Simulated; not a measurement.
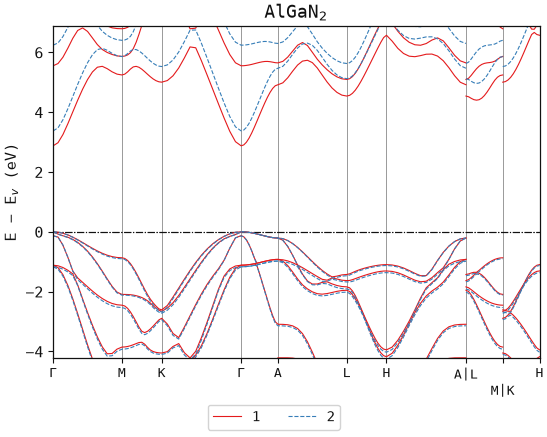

Band structures of AlGaN$_{2}$, space group P3m1 (No. 156), 4 atoms in the cell (a = 3.145 Å, c = 5.097 Å (hexagonal axes)), by two methods on the same cell. Each is counted from its own valence-band top.

Which curve is which? The methods: r2SCAN, PBE.

1 is PBE; 2 is r2SCAN. PBE gives a gap of 2.88 eV along the path and r2SCAN gives a gap of 3.38 eV along the path.

Settings. PBE: built-in PAW, no spin polarisation, no spin-orbit coupling, 10×10×5 k mesh, 420 eV cutoff, Fermi-Dirac smearing of 0.05 eV. r2SCAN: built-in PAW, no spin polarisation, no spin-orbit coupling, 10×10×5 k mesh, 500 eV cutoff, Fermi-Dirac smearing of 0.05 eV.

Bands are joined in order of energy. The cell is at 5 GPa in PBE and −0 GPa in r2SCAN. LDA, GGA and most meta-GGA functionals understate gaps. The cell comes from a database of computed structures, and whether it is the stable form of this composition wasn't checked. r2SCAN: the PAW data sets were made with another functional.

Wall time of the runs with 4 atoms in the input: PBE band structure, 6.5 s on one thread of Intel Xeon at 2.3 GHz; r2SCAN band structure, 19 s on 2 threads of Arm Neoverse N1. The times give a sense of scale, and aren't a controlled comparison. The hosts were shared, and the program was a development build.
